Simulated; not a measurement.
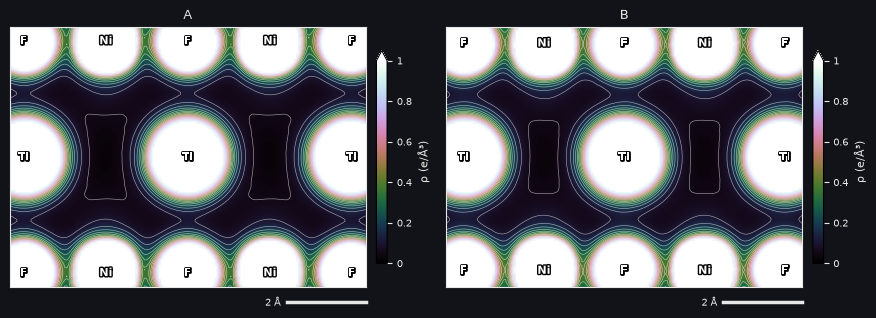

TlNiF₃. The valence charge density (pseudo) of two cells that differ in size, on the (11̄0) plane of each (indices in the axes of the calculation cell), at one length scale and on one colour scale; one has 13.7 and the other 14.5 Å³ an atom.

Level of theory: DFT PBE+U, scalar-relativistic, plane waves, PAW.

In a PAW calculation such maps are meaningful between the atoms, not at the nuclei.

The larger cell:

```xyz
10
Lattice="4.1708 0.0000 4.1708 0.0000 4.1708 4.1708 0.0000 0.0000 8.3417" Properties=species:S:1:pos:R:3 pbc="T T T"
Tl    2.0854    2.0854   10.4271
Ni    0.0000    0.0000    0.0000
F     2.0854    0.0000    8.3417
F     0.0000    2.0854    8.3417
F     0.0000    0.0000    2.0854
Tl    2.0854    2.0854    6.2563
Ni    0.0000    0.0000    4.1708
F     2.0854    0.0000    4.1708
F     0.0000    2.0854    4.1708
F     0.0000    0.0000    6.2563
```

The smaller cell: a = 5.780 Å, b = 5.780 Å, c = 8.175 Å, α = 45.00°, β = 45.00°, γ = 60.00°.

**Which is the denser cell? Describe the effect of the change.**

Panel B is the smaller cell, by 6 % in volume. From the larger cell to the smaller, Tl–F goes from 2.95 to 2.89 Å, and the density at its midpoint from 0.12 to 0.13 e/Å³; Ni–F goes from 2.09 to 2.04 Å, and the density at its midpoint from 0.37 to 0.4 e/Å³; the pressure goes from 0.0 to 5 GPa.

Wall times with 10 atoms in the input: PBE+U single point, 34 s; PBE+U cell relaxation, 93 s. They ran on one thread of Arm Neoverse V1. Launch command: `dft run input.yaml --threads 1 --pin off --max-ram 2560MiB --backend cpu --events-out ev --progress --plain --runs-dir out`. Each time covers all that its run computed. The hosts were shared, so the times are rough. The program was a development build.
